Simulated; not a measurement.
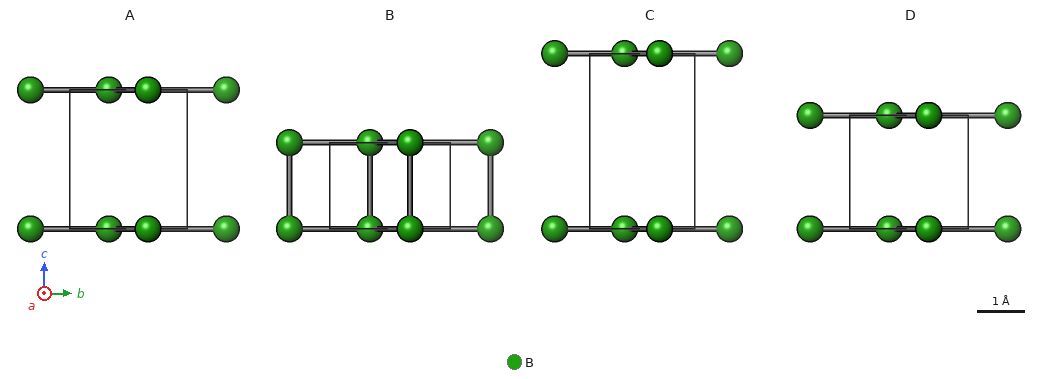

4 geometries from one relaxation of solid B (a generated structure, set up in P6/mmm) (coarse preliminary run), in shuffled order. Style: ball-and-stick. Shown: the cell of the calculation, along the a axis.

Case: C → B on all its sites, cell and atoms relaxed.

These are results of DFT PBE+D3(BJ), scalar-relativistic, plane waves, PAW, not measurements. (plane-wave cutoff 420 eV; k-point mesh 12 × 12 × 6; occupations gaussian; smearing width 0.1 eV; no spin polarisation; cell and atoms relaxed; force threshold 0.05 eV/Å; at most 60 steps)

### Order the frames from highest to lowest energy.

C, A, D, B. They are steps 0, 5, 8, 18, at +1074 meV per atom, +458 meV per atom, +208 meV per atom relative to the last. No atom moves by more than 0.005 Å relative to the cell. Cell: a = b 2.620 → 3.011 Å (+14.9 %), c 3.792 → 1.866 Å (−50.8 %). Volume −35.0 %. Some distances before and after: B–B 3.792 → 1.866 Å, B–B 1.512 → 1.739 Å. The space group stays P6/mmm (No. 191). The energy falls by 1074 meV per atom in 15 accepted moves (18 points after the start). All forces vanish by symmetry, so only the cell relaxes. Pressure: 44.38 GPa at the start and −0.01 GPa at the end. The line search rejected the trial step at point 16 of the run, counted from 0. The SCF was repeated twice at an unchanged geometry on a basis and grid sized afresh for the cell, which shifted the energy by 10.4 meV per atom at most.

Timing: the PBE+D3(BJ) cell relaxation behind this (2 atoms in its input) took 17 s on one thread of Arm Neoverse V2, with a peak memory of 0.27 GiB. The command was `dft run input.yaml --threads 1 --pin off --max-ram 2560MiB --backend cpu --events-out ev --progress --plain --runs-dir out`. The host was shared, so the time is rough. The program was a development build.
